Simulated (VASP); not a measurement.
This input was run:

POSCAR:
```
Be2C
1.0
    0.0000000000      2.1642401185      2.1642401185
    2.1642401185      0.0000000000      2.1642401185
    2.1642401185      2.1642401185      0.0000000000
Be C
2 1
Direct
    0.2500000000      0.2500000000      0.2500000000
    0.7500000000      0.7500000000      0.7500000000
    0.0000000000      0.0000000000      0.0000000000
```

INCAR.step1:
```
SYSTEM = Be2C
  PREC = Accurate
  ENCUT = 520
  EDIFF = 1E-6
  ISMEAR = 0
  SIGMA = 0.02
  LREAL = .False.
  LASPH = .True.
  NELM = 60
  ALGO = Normal
  ISIF = 2
  LWAVE = .False.
  LCHARG = .True.
  GGA = PE
  NBANDS = 11
```

KPOINTS.step1:
```
Automatic mesh
0
Gamma
  12 12 12
  0 0 0
```

INCAR.step2:
```
SYSTEM = Be2C
  PREC = Accurate
  ENCUT = 520
  EDIFF = 1E-6
  ISMEAR = -5
  SIGMA = 0.02
  LREAL = .False.
  LASPH = .True.
  NELM = 60
  ALGO = Normal
  ISIF = 2
  LWAVE = .False.
  LCHARG = .False.
  GGA = PE
  LORBIT = 10
  NBANDS = 11
  NEDOS = 1001
  ICHARG = 11
```

KPOINTS.step2:
```
Automatic mesh
0
Gamma
  18 18 18
  0 0 0
```

System: antifluorite-type Be2C, space group Fm-3m (No. 225), 3 atoms in the primitive cell.

VASP 6.6.1; PBE, VASP PAW PBE potentials, release 64 (Be, C), no spin polarisation, no spin-orbit coupling, 12×12×12 k mesh in the self-consistent step, 520 eV cutoff.

What will the density of states look like?

There is a gap; over the k points computed it is 1.16 eV. By projected weight, the top eV of the valence band is C (76 %) and Be (24 %). The tallest peak in the window is at 5.0 eV.

The density of states was taken on a 18×18×18 mesh. LDA, GGA and most meta-GGA functionals understate gaps. The cell was derived from a database entry in an earlier step, so it needn't be the measured one.

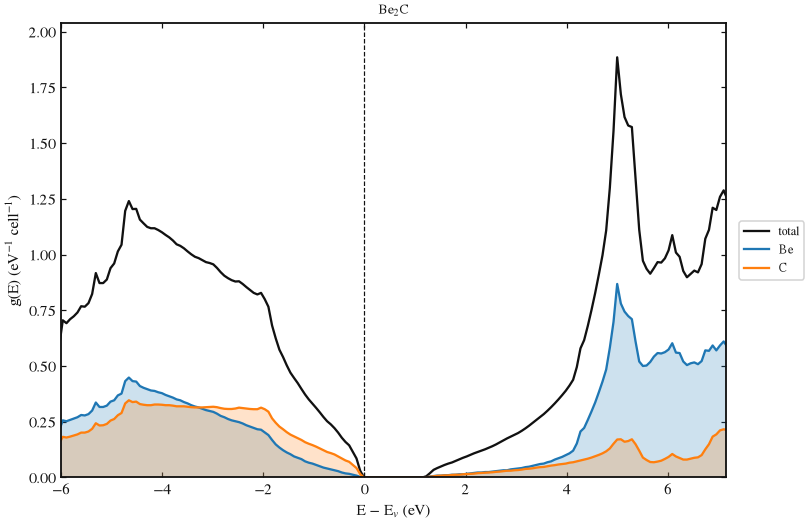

Density of states. Energies are counted from the top of the valence band. The partial curves are projected inside the PAW spheres; the rest of the total lies in parts that aren't drawn and between the spheres.

The VASP run behind this (3 atoms in its input) took 14 s of wall time on one MPI rank of Intel Xeon 6975P-C (Granite Rapids). Command: `mpirun -np 1 vasp_std > vasp.out`. The host was shared, so the time is rough.
